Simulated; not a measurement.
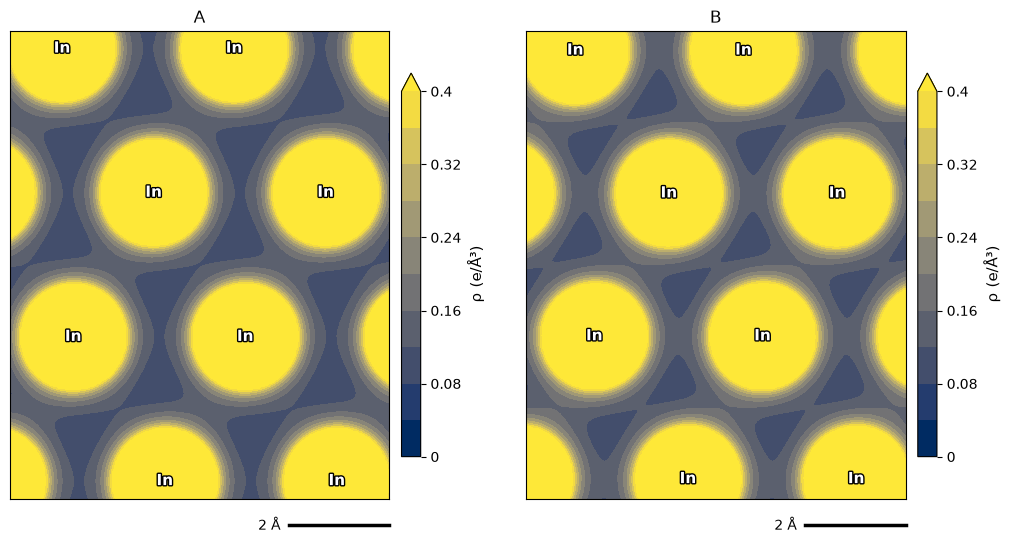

In. The valence electron density of two cells that differ in size and shape, on the (011̄) plane of each (indices in the axes of the calculation cell), at one length scale and on one colour scale; one has 25.5 and the other 26.8 Å³ an atom.

Method: DFT PBE, scalar-relativistic, plane waves, PAW.

The density is the valence pseudo-density of a PAW calculation; it isn't the true density close to the nuclei.

The larger cell:

```
In
1.0
    -1.76291    1.76291    2.33636
     1.76291   -1.76291    2.33636
     1.62730    1.62730   -2.33636
In
1
Cartesian
  0.0000 0.0000 0.0000
```

The smaller cell: a = 3.341 Å, b = 3.341 Å, c = 3.201 Å, α = 117.56°, β = 117.56°, γ = 96.51°.

Question: Which is the denser cell? Describe the effect of the change.

Answer: Panel B is the smaller cell, by 5 % in volume. From the larger cell to the smaller, the shortest In–In contact goes from 3.28 to 3.20 Å, and the density at its midpoint from 0.14 to 0.16 e/Å³; the pressure goes from 1.0 to 3.2 GPa.

Time and hardware: two timed runs behind this (PBE single point) took 21 s of wall time each, on one thread of Arm Neoverse V1. Launch command: `dft run input.yaml --threads 1 --pin off --max-ram 2048MiB --backend cpu --events-out ev --progress --plain --runs-dir out`. The hosts were shared with other jobs. The program was a development build.
